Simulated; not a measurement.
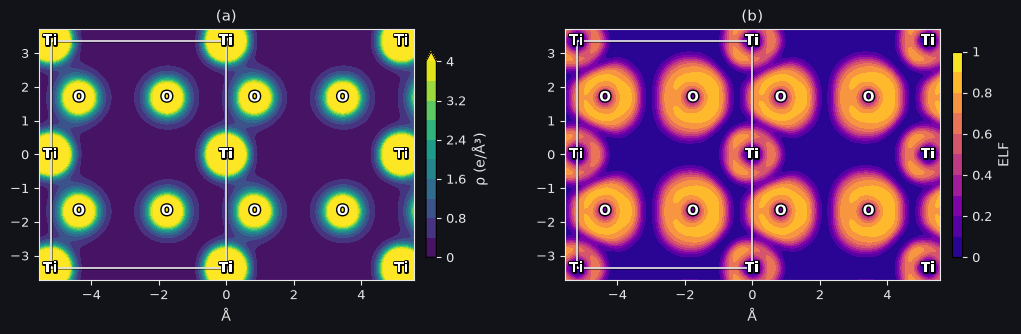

The picture shows: TiO₂. (a) valence charge density (pseudo); (b) ELF on the (11̄0) plane of the calculation cell.

Space group P4₂/nmc; a cell that goes back to a database of computed crystals (as listed there, or changed since), not necessarily the ambient phase; computed without spin polarisation.

Method: DFT r2SCAN, scalar-relativistic, plane waves, PAW.

The density is the valence pseudo-density of a PAW calculation; it isn't the true density close to the nuclei.

```cif
data_structure
_symmetry_space_group_name_H-M 'P 1'
_symmetry_Int_Tables_number 1
_cell_length_a 4.7618
_cell_length_b 4.7618
_cell_length_c 5.2053
_cell_angle_alpha 90.000
_cell_angle_beta 90.000
_cell_angle_gamma 90.000
_cell_volume 118.03
loop_
_atom_site_label
_atom_site_type_symbol
_atom_site_fract_x
_atom_site_fract_y
_atom_site_fract_z
_atom_site_occupancy
Ti1 Ti 0.00000 0.50000 0.50000 1
Ti2 Ti 0.50000 0.00000 0.50000 1
Ti3 Ti 0.00000 0.00000 0.00000 1
Ti4 Ti 0.50000 0.50000 0.00000 1
O1 O 0.75000 0.25000 0.66265 1
O2 O 0.25000 0.75000 0.66265 1
O3 O 0.75000 0.75000 0.83735 1
O4 O 0.25000 0.25000 0.83735 1
O5 O 0.25000 0.25000 0.33735 1
O6 O 0.75000 0.75000 0.33735 1
O7 O 0.25000 0.75000 0.16265 1
O8 O 0.75000 0.25000 0.16265 1
```

Q: What do the fields say about this system?

A:
- The section cuts through Ti and O sites.
- Ti–O (1.88 Å): the density is about 0.87 e/Å³ at the midpoint; the ELF peaks at about 0.80 in the valence shell of O, 0.6 Å from its nucleus, and is about 0.25 at the midpoint (no shared electron pair shows on this line).
- Between the atoms the lowest density in this plane is 0.03 e/Å³.
- The features right at Ti lie inside the PAW spheres, where the map follows smoothed inner orbitals and isn't to be read closely.

Q: Metal or insulator at this level of theory?

A: It is gapped, with a Kohn–Sham gap of 2.9 eV on the k-point mesh (the band edges may lie off the mesh, which would make the gap smaller).

Time and hardware: a run of the r2SCAN cell relaxation behind this (12 atoms in its input) took 32 s of wall time on 2 threads of Intel Xeon Platinum 8488C (Sapphire Rapids), with a peak memory of 0.85 GiB. The command was `dft run input.yaml --threads 2 --pin off --max-ram 5120MiB --backend cpu --events-out ev --progress --plain --runs-dir out`. The host was shared with other jobs. The program was a development build.
